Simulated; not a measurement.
# BiBrO (P4/nmm): further runs, part 2 of 2

## Step 3: Band structure, LDA

File input.yaml:

```yaml
crystal:
  lattice:
    - [3.916, 0.0, 0.0]
    - [0.0, 3.916, 0.0]
    - [0.0, 0.0, 8.077]
  atoms:
    - { symbol: Bi, position: [0.5, 0.0, 0.846] }
    - { symbol: Bi, position: [0.0, 0.5, 0.154] }
    - { symbol: Br, position: [0.5, 0.0, 0.347] }
    - { symbol: Br, position: [0.0, 0.5, 0.653] }
    - { symbol: O, position: [0.5, 0.5, 0.0] }
    - { symbol: O, position: [0.0, 0.0, 0.0] }
hamiltonian:
  xc: lda
  pseudopotentials: { kind: paw }
kpoints:
  mp_grid: { grid: [7, 7, 4] }
  band_path:
    path:
      - [[0.0, 0.0, 0.0], [0.0, 0.5, 0.0], [0.5, 0.5, 0.0], [0.0, 0.0, 0.0], [0.0, 0.0, 0.5], [0.0, 0.5, 0.5], [0.5, 0.5, 0.5], [0.0, 0.0, 0.5]]
      - [[0.0, 0.5, 0.0], [0.0, 0.5, 0.5]]
      - [[0.5, 0.5, 0.0], [0.5, 0.5, 0.5]]
    npoints: 14
scf:
  occupations: { method: fermi_dirac, width: 0.05 }
  n_extra_bands: 15
output:
  forces: true
  stress: true
  eigenvalues: true
  fatbands: false
```

Potentials or basis: built-in PAW.

Command:

```sh
$ dft run input.yaml --threads 2 --pin off --max-ram 5632MiB --backend cpu --events-out ev --progress --plain --runs-dir out
```

Standard output:

```text
Warning: RAYON_NUM_THREADS=2 ignored (pool sized by the plan → 2); use --threads N
scf.n_extra_bands = 15 over 28 filled bands (N_el = 56.0): the run solves 43 bands
Engine: dft, aarch64-unknown-linux-gnu
Pseudopotentials: kind: paw
Pseudopotential: Bi, paw, valence charge 15, recommended cutoff 420 eV (normal), Bi.paw
Pseudopotential: Br, paw, valence charge 7, recommended cutoff 420 eV (normal), Br.paw
Pseudopotential: O, paw, valence charge 6, recommended cutoff 420 eV (normal), O.paw
Functional definition: SPW92
  exchange = slater_x
  correlation = pw_c
Crystal: 6 atoms, lattice volume = 123.861 Å³
Basis set: ecut = 420 eV, 2419 PW (Γ)
Bands: 43, of which v1, the nominal top of the filled ones, is band 28 counted from 1 (27 counted from 0)
Symmetry: 16 space group operations
Space group: P4/nmm (ITA 129), of the structure as read, at distance tolerance 5.0e-5 Å
k-points: 30 of 196
Non-local potential: Bi, projectors of the file, l = 0: 2, l = 1: 2, l = 2: 2, l = 3: 2
Non-local potential: Br, projectors of the file, l = 0: 2, l = 1: 2, l = 2: 2
Non-local potential: O, projectors of the file, l = 0: 2, l = 1: 2, l = 2: 1
PAW form: soft (Blöchl's): semilocal exchange-correlation on the pseudo side does not see the compensation charge
PAW frozen core: Bi, regenerated for the run's functional, and the local potential with it (the file was generated under x = pbe(κ = 0.804, μ = 0.2195149727645171), c = pbe(β = 0.06672455060314922))
PAW frozen core: Br, regenerated for the run's functional, and the local potential with it (the file was generated under x = pbe(κ = 0.804, μ = 0.2195149727645171), c = pbe(β = 0.06672455060314922))
PAW frozen core: O, regenerated for the run's functional, and the local potential with it (the file was generated under x = pbe(κ = 0.804, μ = 0.2195149727645171), c = pbe(β = 0.06672455060314922))
PAW one-centre angular grid: Bi, 590 points (default); XC on 64 Gauss nodes
PAW one-centre angular grid: Br, 110 points (default); XC on 64 Gauss nodes
PAW one-centre angular grid: O, 110 points (default); XC on 64 Gauss nodes
Initial density: superposition of atomic densities (neutral atoms: chi_scale 0, normalization atom), corrected by the library's trained network
Initial wavefunctions: pseudopotential atomic-orbital guess
Functional: x = slater, c = lda
SCF iter   1: F=—  HF=-30671.933831 eV  |F-HF|=—  |Δ(HF+E_count)|=         —  Δρ=1.13e-2  dr2=1.48e-1  ethr=1.77e-3  ⟨swp⟩=7.7  Hψ=6705  notcnv=0  defer=90
preconditioner: auto → Resta (q_TF=auto, 2.390 Å⁻¹)  ε∞=2.6  [insulator: Δε(μ)=1.952 eV  Ē_g=19.881 eV  σ=0.050 eV  W_gap=1.00  n_scr=30 (ndim 8)  ℏωp=25.0 eV  f_vac=0.002  D(μ)=0.00/eV (n_scr^D=0)  ε∞_Penn≈2.6]
SCF iter   2: F=—  HF=-30671.906211 eV  |F-HF|=—  |Δ(HF+E_count)|=   2.76e-2  Δρ=4.64e-3  dr2=2.83e-2  ethr=2.64e-4  ⟨swp⟩=2.0  Hψ=1934  notcnv=0  defer=204
SCF iter   3: F=—  HF=-30671.899891 eV  |F-HF|=—  |Δ(HF+E_count)|=   6.32e-3  Δρ=7.73e-4  dr2=9.55e-4  ethr=5.05e-5  ⟨swp⟩=2.0  Hψ=1617  notcnv=0  defer=208
SCF iter   4: F=—  HF=-30671.899654 eV  |F-HF|=—  |Δ(HF+E_count)|=   2.37e-4  Δρ=1.89e-4  dr2=1.06e-4  ethr=1.70e-6  ⟨swp⟩=2.6  Hψ=1816  notcnv=0  defer=208
SCF iter   5: F=—  HF=-30671.899626 eV  |F-HF|=—  |Δ(HF+E_count)|=   2.77e-5  Δρ=4.01e-5  dr2=1.73e-6  ethr=1.89e-7  ⟨swp⟩=2.9  Hψ=1871  notcnv=0  defer=208
SCF iter   6: F=—  HF=-30671.899603 eV  |F-HF|=—  |Δ(HF+E_count)|=   2.27e-5  Δρ=9.47e-6  dr2=1.50e-7  ethr=3.08e-9  ⟨swp⟩=2.3  Hψ=1643  notcnv=0  defer=208
SCF iter   7: F=-30671.899603 eV  HF=-30671.899603 eV  |F-HF|=1.57e-9  |Δ(HF+E_count)|=  8.33e-10  Δρ=1.72e-6  dr2=5.22e-9  ethr=1.79e-10  ⟨swp⟩=13.2  Hψ=7678  notcnv=0
SCF 1 converged in 7 iterations: F = -30671.899603 eV  dr2 = 5.22e-9
NSCF: frozen V_eff on 129 k-points
SCF converged after 7 iterations
Free energy (F): -30671.899603 eV
Harris-Foulkes:  -30671.899603 eV  (|F-HF|=1.57e-9)
Internal energy: -30671.899603 eV  (E = F + TS)
E sigma→0 (E₀):  -30671.899603 eV
Fermi energy:    8.359059 eV
--- Per-component energies (eV) ---
  E_band       = -239.437054
  E_kinetic    = 1219.258801
  E_local      = -5452.982347  (includes V_loc(G=0)·N_el)
  E_nonlocal   = 1379.486797
  E_hartree    = 1989.986887
  E_xc         = -970.776608
  E_vxc        = -688.183443  (∫ρ·V_xc dr)
  E_paw        = -25321.044183  (= ΣΔE_a)
  E_vpaw       = -676.995710  (= ΣTr[D̂ρ^β])
  E_aug_tail   = 0.003955  (compensation charges beyond the density's cutoff)
  E_ewald      = -3516.430001
  E_core_change = 0.597096  (= ΣΔE_core)
  E_smearing   = -0.000000  (= −TS)
  E_closure    = -0.000000  (closes the sum)
  Σ components = -30671.899603   (vs F -30671.899603, Δ=0.00e0)
--- Forces (eV/Å), atoms counted from 1 ---
  atom   1  Bi    -0.00000000     0.00000000     0.05551398
  atom   2  Bi     0.00000000     0.00000000    -0.05551398
  atom   3  Br     0.00000000     0.00000000    -0.19186436
  atom   4  Br    -0.00000000     0.00000000     0.19186436
  atom   5  O     -0.00000000     0.00000000     0.00000000
  atom   6  O      0.00000000     0.00000000    -0.00000000
  max |Σ_I F_I| component: 0.00e0 eV/Å
--- Stress (GPa, compression-positive) ---
       -2.779999       0.000000      -0.000000
        0.000000      -2.779999       0.000000
       -0.000000       0.000000      -2.134849
  P = ⅓ Tr σ = -2.5649 GPa (-25.649 kbar)
--- Band table (eV; the first three rows and the last of 30) ---
  k-point 0: bands = ["-14.8266", "-14.6307", "-14.6307", "-14.6181", "-14.6140", "-14.5790", "-14.5625", "-14.5566", "-14.5566", "-14.5327", "-11.2214", "-8.5809", "-6.4207", "-6.2121", "-2.4131", "-0.0470", "2.4453", "2.4453", "5.2803", "5.4232", "5.4232", "5.5324", "6.1006", "6.2313", "6.2313", "6.5005", "6.5005", "6.5689", "9.5247", "10.4355", "12.1104", "12.1104", "13.7885", "13.7885", "14.0331", "15.2435", "15.4846", "16.2034", "19.2567", "19.2567", "19.7305", "19.7966", "20.1755"]
  k-point 1: bands = ["-14.8266", "-14.6307", "-14.6307", "-14.6181", "-14.6140", "-14.5790", "-14.5625", "-14.5566", "-14.5566", "-14.5327", "-11.2206", "-8.5809", "-6.5299", "-6.0903", "-2.4200", "-0.0720", "2.4501", "2.4501", "5.2798", "5.3954", "5.3960", "5.3960", "6.0947", "6.0947", "6.2005", "6.6890", "6.6890", "6.8461", "9.3958", "10.0657", "12.0211", "12.0211", "13.8280", "13.8280", "14.1596", "15.2484", "15.7245", "16.8362", "18.7918", "19.3493", "19.3493", "19.8783", "20.5036"]
  k-point 2: bands = ["-14.8266", "-14.6306", "-14.6306", "-14.6181", "-14.6140", "-14.5790", "-14.5625", "-14.5566", "-14.5566", "-14.5327", "-11.2198", "-8.5809", "-6.5972", "-6.0103", "-2.4270", "-0.0968", "2.4551", "2.4551", "5.2796", "5.2951", "5.3675", "5.3675", "6.0225", "6.0225", "6.3015", "6.8154", "6.8154", "7.1211", "9.3357", "9.6182", "11.9351", "11.9351", "13.8636", "13.8636", "14.3608", "14.9478", "16.8116", "17.0510", "18.1573", "19.4514", "19.4514", "19.4788", "20.1135"]
  k-point 29: bands = ["-14.8127", "-14.8044", "-14.5988", "-14.5958", "-14.5560", "-14.5550", "-14.5534", "-14.5531", "-14.5514", "-14.5469", "-9.5350", "-9.3790", "-5.7920", "-5.7626", "-2.9539", "-2.7927", "2.4219", "2.6547", "3.7871", "4.3561", "4.9004", "5.1972", "5.2615", "5.3792", "6.1029", "6.2002", "6.3033", "6.3112", "10.8280", "11.3694", "12.3639", "12.7669", "12.8741", "13.0454", "16.8247", "17.2159", "17.8831", "17.9804", "18.4212", "18.9229", "19.8039", "20.1189", "21.4341"]
```

It took 15 s on 2 threads of Arm Neoverse V1, shared host; peak memory 0.55 GiB.

What came out:

* Free energy: -30671.8996 eV
* Pressure: -2.6 GPa
* Largest force: 0.192 eV/Å
* Band gap on the k mesh: 2.05 eV, indirect (least direct gap 2.21 eV)
* Band gap along the path: 2.04 eV, indirect (least direct gap 2.21 eV)

Forces on the atoms (eV/Å):
```
Bi   0.000  0.000  0.056
Bi   0.000  0.000 -0.056
Br   0.000  0.000 -0.192
Br   0.000  0.000  0.192
O    0.000  0.000  0.000
O    0.000  0.000  0.000
```

Stress tensor (GPa, compression positive):
```
-2.78  0.00  0.00
 0.00 -2.78  0.00
 0.00  0.00 -2.13
```

Levels at the corners of the path, in eV from the valence-band top:
```tsv
point	band 26	band 27	band 28	band 29	band 30	band 31
Γ	-0.79	-0.79	-0.72	2.23	3.14	4.82
X	-0.55	-0.16	-0.16	4.22	4.22	4.76
M	-1.06	-0.80	-0.80	3.23	3.23	4.98
Γ	-0.79	-0.79	-0.72	2.23	3.14	4.82
Z	-0.48	-0.48	-0.17	2.04	2.33	4.64
R	-0.56	-0.12	-0.12	4.04	4.04	4.81
A	-1.15	-1.06	-1.06	3.93	3.93	5.20
Z	-0.48	-0.48	-0.17	2.04	2.33	4.64
X	-0.55	-0.16	-0.16	4.22	4.22	4.76
R	-0.56	-0.12	-0.12	4.04	4.04	4.81
M	-1.06	-0.80	-0.80	3.23	3.23	4.98
A	-1.15	-1.06	-1.06	3.93	3.93	5.20
```

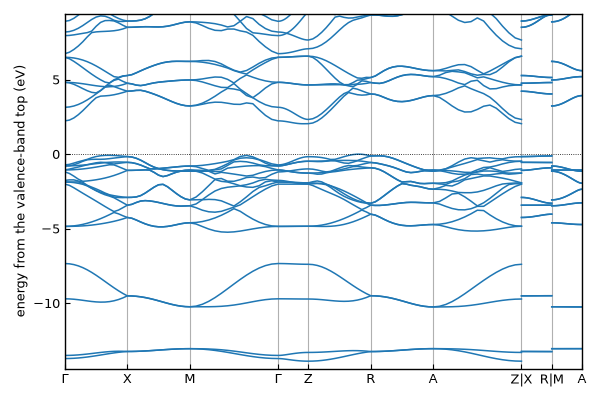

Bands along the path. Deeper bands lie below the picture.

Caveat: the pressure holds a Pulay correction of +0.3 GPa for the finite cutoff; spin-orbit coupling is left out, which moves the levels of the heavy elements. A hybrid or GW would open this gap; LDA tends to underestimate it.

## Step 4: Band structure, LDA, spin-orbit coupling, no magnetisation

Changes to input.yaml since step 3:

```diff
@@ -14,5 +14,8 @@
   xc: lda
-  pseudopotentials: { kind: paw }
+  pseudopotentials: { kind: paw_fr }
+magnetization:
+  noncollinear: true
+  spin_orbit: true
 kpoints:
-  mp_grid: { grid: [7, 7, 4] }
+  mp_grid: { grid: [5, 5, 3] }
   band_path:
@@ -30,2 +33,2 @@
   eigenvalues: true
-  fatbands: false
+  fatbands: true
```

Command:

```sh
$ dft run input.yaml --threads 2 --pin off --max-ram 5632MiB --backend cpu --events-out ev --progress --plain --runs-dir out
```

Wall time 3.8 min (2 threads of Arm Neoverse V1, shared host); peak memory 1.3 GiB.

The run converged. Its results:

* Free energy: -30751.5281 eV
* Pressure: -2.2 GPa
* Largest force: 0.188 eV/Å
* Band gap on the k mesh: 1.73 eV, indirect (least direct gap 1.95 eV)
* Band gap along the path: 1.70 eV, indirect (least direct gap 1.83 eV)

Forces in eV/Å, atoms in the order of the input:
```
Bi   0.000  0.000 -0.069
Bi   0.000  0.000  0.069
Br   0.000  0.000 -0.188
Br   0.000  0.000  0.188
O    0.000  0.000  0.000
O    0.000  0.000  0.000
```

Stress tensor (GPa, compression positive):
```
-2.40  0.00  0.00
 0.00 -2.40  0.00
 0.00  0.00 -1.70
```

Levels at the corners of the path, in eV from the valence-band top:
| point | band 52 | band 53 | band 54 | band 55 | band 56 | band 57 | band 58 | band 59 | band 60 | band 61 |
| --- | --- | --- | --- | --- | --- | --- | --- | --- | --- | --- |
| Γ | -0.94 | -0.64 | -0.64 | -0.60 | -0.60 | 1.89 | 1.89 | 2.36 | 2.36 | 4.55 |
| X | -0.60 | -0.16 | -0.16 | -0.16 | -0.16 | 3.28 | 3.28 | 3.28 | 3.28 | 4.91 |
| M | -1.19 | -0.81 | -0.81 | -0.81 | -0.81 | 2.82 | 2.82 | 2.82 | 2.82 | 4.91 |
| Γ | -0.94 | -0.64 | -0.64 | -0.60 | -0.60 | 1.89 | 1.89 | 2.36 | 2.36 | 4.55 |
| Z | -0.82 | -0.34 | -0.34 | -0.11 | -0.11 | 1.73 | 1.73 | 1.76 | 1.76 | 4.15 |
| R | -0.59 | -0.12 | -0.12 | -0.12 | -0.12 | 3.21 | 3.21 | 3.21 | 3.21 | 4.82 |
| A | -1.19 | -1.16 | -1.16 | -1.16 | -1.16 | 3.35 | 3.35 | 3.35 | 3.35 | 5.18 |
| Z | -0.82 | -0.34 | -0.34 | -0.11 | -0.11 | 1.73 | 1.73 | 1.76 | 1.76 | 4.15 |
| X | -0.60 | -0.16 | -0.16 | -0.16 | -0.16 | 3.28 | 3.28 | 3.28 | 3.28 | 4.91 |
| R | -0.59 | -0.12 | -0.12 | -0.12 | -0.12 | 3.21 | 3.21 | 3.21 | 3.21 | 4.82 |
| M | -1.19 | -0.81 | -0.81 | -0.81 | -0.81 | 2.82 | 2.82 | 2.82 | 2.82 | 4.91 |
| A | -1.19 | -1.16 | -1.16 | -1.16 | -1.16 | 3.35 | 3.35 | 3.35 | 3.35 | 5.18 |

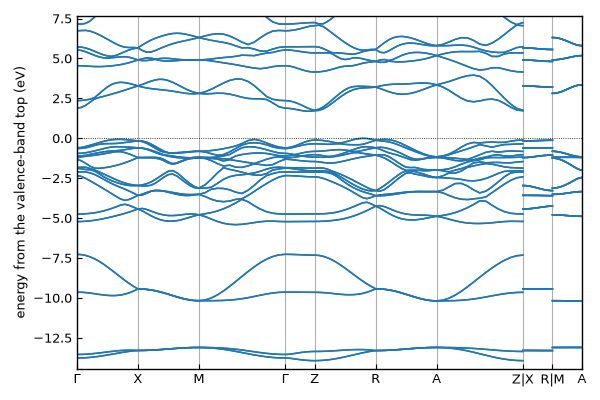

Bands along the path. Deeper bands lie below the picture.

Caveat: the pressure holds a Pulay correction of +0.3 GPa for the finite cutoff.

## Step 5: Band structure, PBEsol

Changes to input.yaml since step 4:

```diff
@@ -13,9 +13,6 @@
 hamiltonian:
-  xc: lda
-  pseudopotentials: { kind: paw_fr }
-magnetization:
-  noncollinear: true
-  spin_orbit: true
+  xc: pbesol
+  pseudopotentials: { kind: paw }
 kpoints:
-  mp_grid: { grid: [5, 5, 3] }
+  mp_grid: { grid: [7, 7, 4] }
   band_path:
@@ -33,2 +30,2 @@
   eigenvalues: true
-  fatbands: true
+  fatbands: false
```

Command:

```sh
$ dft run input.yaml --threads 2 --pin off --max-ram 5632MiB --backend cpu --events-out ev --progress --plain --runs-dir out
```

It took 15 s on 2 threads of Arm Neoverse V1, shared host; peak memory 0.56 GiB.

Results (log left out):

| Property | Result |
| --- | --- |
| Free energy | -31080.5797 eV |
| Pressure | 0.0 GPa |
| Largest force | 0.158 eV/Å |
| Band gap on the k mesh | 2.08 eV, indirect (least direct gap 2.27 eV) |
| Band gap along the path | 2.07 eV, indirect (least direct gap 2.27 eV) |

Forces in eV/Å, atoms in the order of the input:
```
Bi   0.000  0.000 -0.158
Bi   0.000  0.000  0.158
Br   0.000  0.000 -0.136
Br   0.000  0.000  0.136
O    0.000  0.000  0.000
O    0.000  0.000  0.000
```

Stress tensor (GPa, compression positive):
```
-0.11  0.00  0.00
 0.00 -0.11  0.00
 0.00  0.00  0.21
```

Levels at the corners of the path, in eV from the valence-band top:
```tsv
point	band 24	band 25	band 26	band 27	band 28	band 29	band 30	band 31	band 32	band 33
Γ	-1.09	-1.09	-0.82	-0.82	-0.74	2.27	3.21	4.88	4.88	6.57
X	-1.10	-0.59	-0.59	-0.16	-0.16	4.26	4.26	4.82	4.82	5.35
M	-1.17	-1.06	-1.06	-0.82	-0.82	3.26	3.26	5.05	5.05	6.28
Γ	-1.09	-1.09	-0.82	-0.82	-0.74	2.27	3.21	4.88	4.88	6.57
Z	-1.29	-0.97	-0.51	-0.51	-0.20	2.07	2.41	4.71	4.71	6.64
R	-0.92	-0.60	-0.60	-0.13	-0.13	4.08	4.08	4.87	4.87	5.21
A	-1.97	-1.18	-1.18	-1.05	-1.05	3.95	3.95	5.27	5.27	5.65
Z	-1.29	-0.97	-0.51	-0.51	-0.20	2.07	2.41	4.71	4.71	6.64
X	-1.10	-0.59	-0.59	-0.16	-0.16	4.26	4.26	4.82	4.82	5.35
R	-0.92	-0.60	-0.60	-0.13	-0.13	4.08	4.08	4.87	4.87	5.21
M	-1.17	-1.06	-1.06	-0.82	-0.82	3.26	3.26	5.05	5.05	6.28
A	-1.97	-1.18	-1.18	-1.05	-1.05	3.95	3.95	5.27	5.27	5.65
```

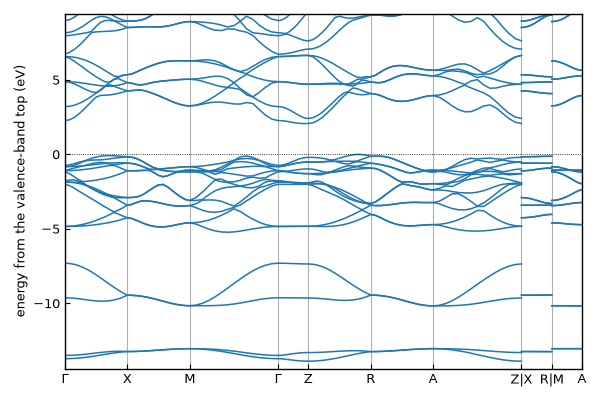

Bands along the path. Deeper bands lie below the picture.

Caveat: spin-orbit coupling is left out, which moves the levels of the heavy elements. A hybrid or GW would open this gap; PBEsol tends to underestimate it.

## Step 6: Overview

| level | spin | k mesh | gap on the mesh (eV) | pressure (GPa) | largest force (eV/Å) |
| --- | --- | --- | --- | --- | --- |
| PBE | SOC, no magnetisation | 5 × 5 × 3 | 1.87 | 4.3 | 0.53 |
| LDA | off | 7 × 7 × 4 | 2.05 | -2.6 | 0.19 |
| LDA | SOC, no magnetisation | 5 × 5 × 3 | 1.73 | -2.2 | 0.19 |
| PBEsol | off | 7 × 7 × 4 | 2.08 | 0.0 | 0.16 |

Alike in all rows: task band structure; potentials or basis built-in PAW; cell as given; cutoff (eV) 420; smearing fermi-dirac 0.05 eV.

The pressure there spans -2.6 GPa (LDA) to 4.3 GPa (PBE); a positive pressure means that this level wants a larger cell, a negative one a smaller.

Caveats: spin-orbit coupling is left out, which moves the levels of the heavy elements (some runs).

Absolute energies hang on the potentials; compare differences alone.
